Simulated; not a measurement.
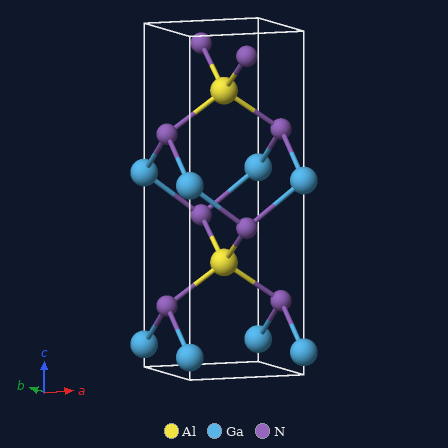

System: AlGaN₂, space group P-4m2 (No. 115). The picture shows the cell.

Structure:
```yaml
crystal:
  lattice:
    - [-3.14088, 0.00000, 0.00000]
    - [0.00000, -3.14088, 0.00000]
    - [0.00000, 0.00000, 8.84768]
  atoms:
    - { symbol: Al, position: [0.50000, 0.50000, 0.81545] }
    - { symbol: Al, position: [0.50000, 0.50000, 0.31545] }
    - { symbol: Ga, position: [0.00000, 0.00000, 0.56545] }
    - { symbol: Ga, position: [0.00000, 0.00000, 0.06545] }
    - { symbol: N, position: [0.50000, 0.00000, 0.93458] }
    - { symbol: N, position: [0.50000, 0.00000, 0.43458] }
    - { symbol: N, position: [0.00000, 0.50000, 0.69632] }
    - { symbol: N, position: [0.00000, 0.50000, 0.19632] }
```

Calculation: rigid opening of a crystal across a plane by lengthening cell vector c along the normal, one cut a cell, unrelaxed, by plane-wave density functional theory with PAW datasets, free energies less that of the undisturbed cell; scalar-relativistic. Level: r2SCAN, no spin polarisation.

- wave cutoff: 500 eV
- k mesh: 7×7×3
- occupations: Gaussian
- smearing width: 0.05 eV
- k shift: (0, 0, 0) (mesh steps)
- start: as given
- height of the cut: 0 (fraction of cell vector c)

Describe the result: the separation energy, traction and gap on the k mesh against opening. The opening takes the values −0.30, −0.15, 0.00, 0.25, 0.50, 0.75, 1.00, 1.50, 2.00, 3.00, 4.50, 6.00 Å.

The energy levels off at about 9990 mJ/m², the work of separating the two rigid halves, or 5000 mJ/m² for each new face on average. The energy rises on both sides of the starting structure, which is therefore the lowest of these points. The separation energy is 1059.5 mJ/m² at opening −0.30 Å and 9992.6 mJ/m² at 6.00 Å; the lowest computed point is at opening 0.00 Å (0.0 mJ/m²), in a single well. The traction goes from −74 GPa at opening −0.30 Å to 0 GPa at 6.00 Å, not monotonically, with a high of 77 GPa at 0.75 Å. The gap on the k mesh is closed at 5 of the 12 points and is largest, 3.373 eV, at −0.15 Å.

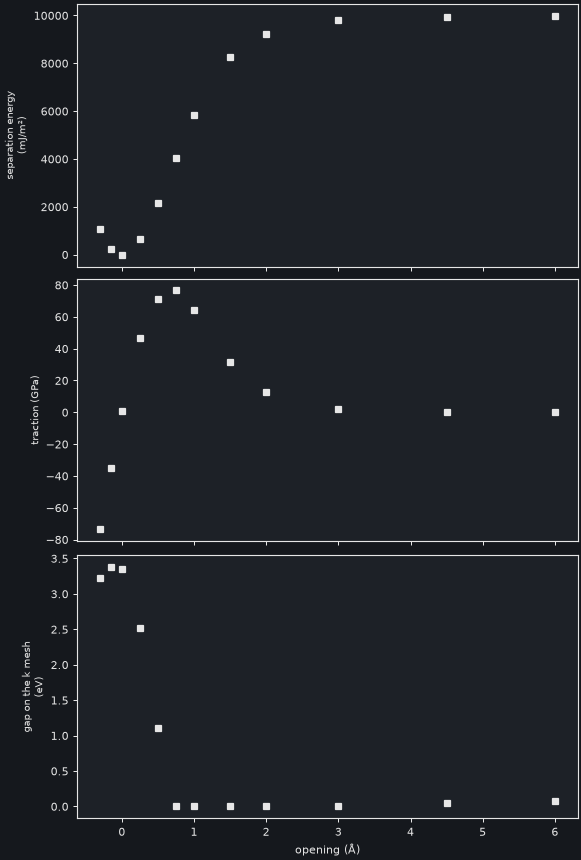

Caveats: gap closes along the scan on a mesh chosen for the insulator; no spin polarisation, a magnetic state may lie lower; odd k mesh can miss points on the zone edge; reference crystal is not relaxed.

Cost: 12 of the runs behind this (r2SCAN single point; inputs of 8 atoms) needed 8.1 to 23 s of wall time each (median 14 s), on 2 threads of Arm Neoverse V2. Launch command: `dft run input.yaml --threads 2 --pin off --max-ram 5120MiB --backend cpu --events-out ev --progress --plain --runs-dir out`. The hosts were shared, so the times are rough. The program was a development build.
